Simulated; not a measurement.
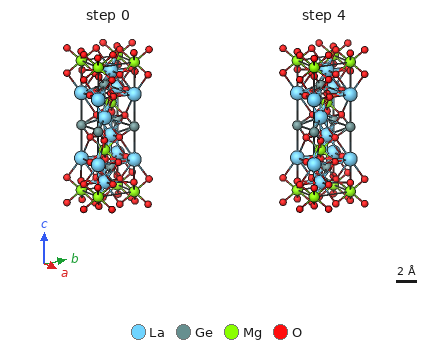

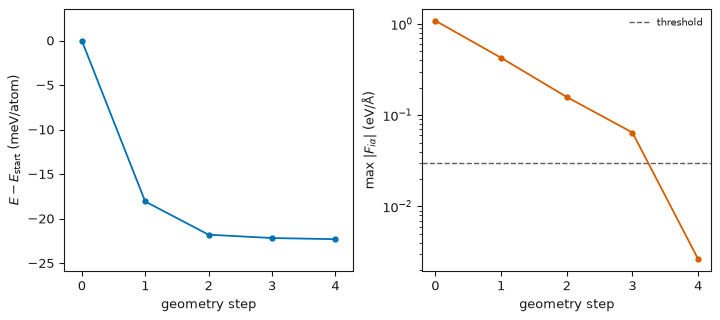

First and last geometry of a relaxation of solid La2MgGeO6 (set up in R3), with the history of the run. A ball-and-stick model of the conventional cell (3 times the calculation's cell), seen slightly off an axis. Lengths and directions refer to the drawn axes.

The start is a measured structure.

Theory: DFT, PAW plane waves, PBE.

The input:
```yaml
crystal:
  lattice:
    - [2.770479, 1.599535, 4.466107]
    - [-2.770479, 1.599535, 4.466107]
    - [0.0, -3.19907, 4.466107]
  atoms:
    - { symbol: La, position: [0.752, 0.752, 0.752] }
    - { symbol: Ge, position: [0.503, 0.503, 0.503] }
    - { symbol: Mg, position: [0.0, 0.0, 0.0] }
    - { symbol: O, position: [0.69, 0.255, 0.789] }
    - { symbol: O, position: [0.789, 0.69, 0.255] }
    - { symbol: O, position: [0.255, 0.789, 0.69] }
    - { symbol: O, position: [0.208, 0.324, 0.735] }
    - { symbol: O, position: [0.735, 0.208, 0.324] }
    - { symbol: O, position: [0.324, 0.735, 0.208] }
    - { symbol: La, position: [0.248, 0.248, 0.248] }
  symmetry: { tolerance: 0.0003 }
kpoints:
  mp_grid: { grid: [4, 4, 4], shift: [0, 0, 0] }
magnetization:
  spin_polarized: false
scf:
  occupations: { method: fermi_dirac }
  lower_state_search: "off"
hamiltonian:
  pseudopotentials: { kind: paw }
  xc: pbe
basis:
  ecutwfc: 420
  fft_grid_basis: typed
relax:
  max_steps: 80
  f_tol: 0.03
output:
  forces: true
  stress: true
  eigenvalues: true
  bader: false
  populations: true
  elf: true
  write_potential: true
  volumetric_format: npy
  dos:
    e_range: [-12, 8]
    de: 0.05
    projected: { site_lists: { Ge: [Ge], La: [La], Mg: [Mg], O: [O] } }
  write_density: true
checkpoint:
  read: saved_state
```

Launched with:
```bash
dft run input.yaml --threads 2 --pin off --max-ram 3584MiB --backend cpu --events-out ev --progress --plain --runs-dir out
```

Did the run converge, and what did it change?

It converged. The largest moves, 0.092 Å, are those of O4, O5 and O6. O4 goes roughly along [−3 −2 1]. Largest moves by element: O 0.092 Å, La 0.041 Å, Ge 0.035 Å, Mg 0.005 Å. The cell doesn't change. Near-neighbour distances that change, for instance: La1–O4 2.711 → 2.794 Å, O4–La10 3.045 → 3.122 Å, Ge2–La10 3.417 → 3.341 Å, O4–La10 (another image) 2.497 → 2.421 Å. Among the angles between lasting bonds that change: Ge2–O5–Mg3 163.6° → 159.6°, La1–O5–Ge2 93.8° → 90.2°, La1–O5–La1 167.9° → 165.2°. The space group (tolerance 0.01 Å) goes from R3 (No. 146) to R-3 (No. 148). After 4 geometry steps the energy has fallen by 22.3 meV per atom. Largest force component: 1.1 eV/Å at the start, 0.0027 eV/Å at the end.

Cost: the run behind this (10 atoms in its input) took 15 s of wall time on 2 threads of Intel Xeon 6975P-C (Granite Rapids), with a peak memory of 0.52 GiB. The host was shared with other jobs. The program was a development build.
